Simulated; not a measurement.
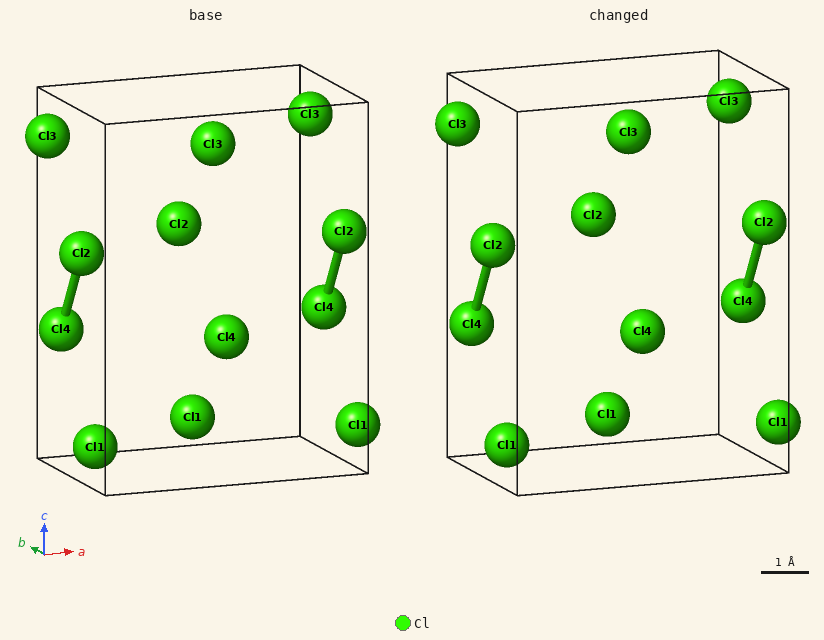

Left: a symmetric starting cell of Cl (made from another compound by putting Cl in place of I). Right: the same structure after one change, at the same scale. The picture is a ball-and-stick view of the conventional cell (2 times the calculation's cell), seen slightly off an axis. Lengths and directions refer to the drawn axes.

The calculation used DFT PBEsol, scalar-relativistic, plane waves, PAW. (plane-wave cutoff 420 eV; k-point mesh 8 × 8 × 4; occupations gaussian; smearing width 0.02 eV; no spin polarisation)

Question: Which change leads from the left to the right?

Answer: All lengths are scaled by +3.4 % (volume +10.4 %), the atoms keeping their fractional coordinates. No relaxation follows. The starting cell wasn't computed here and needn't be at equilibrium, so the pressure needn't be due to the change alone.

Question: What does the change do?

Answer: The pressure is −6.8 GPa (not all of it need come from the change, since the unchanged cell can be under pressure at this level too). The principal stresses (compression positive) are 0.7 GPa along a, −6.9 GPa along b, −14.2 GPa along c. The largest forces, 1.9 eV/Å, act on Cl1, Cl2, Cl3 and Cl4; on Cl1 it points along [0 −3 −2]. Near-neighbour distances before and after: Cl–Cl 2.271 → 2.348 Å. The space group stays Cmce (No. 64).

Run time: the PBEsol single point behind this (4 atoms in its input) needed 6.9 s on one thread (processor not recorded). The program was a development build.
